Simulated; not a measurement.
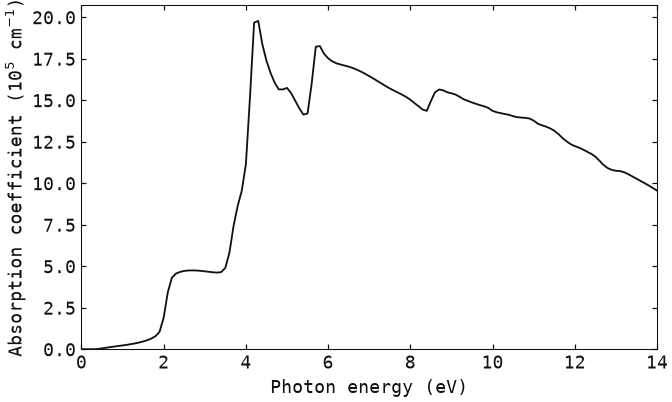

Optical absorption coefficient from interband transitions, 18×18×18 mesh, 0.1 eV broadening.

System: GaAs, space group F-43m, 2 atoms in the cell; a = 4.00 Å, b = 4.00 Å, c = 4.00 Å, α = 60.00°, β = 60.00°, γ = 60.00°.

Level of theory: DFT PBEsol, scalar-relativistic, plane waves, PAW, no spin polarisation, 12×12×12 k mesh, 420 eV cutoff, Gaussian smearing of 0.01 eV.

Q: Where does absorption set in?

A: The smallest direct gap is 0.42 eV; the absorption coefficient reaches a twentieth of its peak at about 1.9 eV, so absorption builds up slowly above the gap.

Q: Where are the main peaks of the absorption coefficient?

A: The most prominent peaks of the absorption coefficient lie at 4.3 eV (20) and 5.8 eV (18), heights in 10⁵ cm⁻¹.

Independent particles: no excitons or local fields.

The PBEsol single point behind this (2 atoms in its input) took 81 s of wall time on one thread of Arm Neoverse V1, with a peak memory of 0.98 GiB. The host was shared, and the program was a development build.
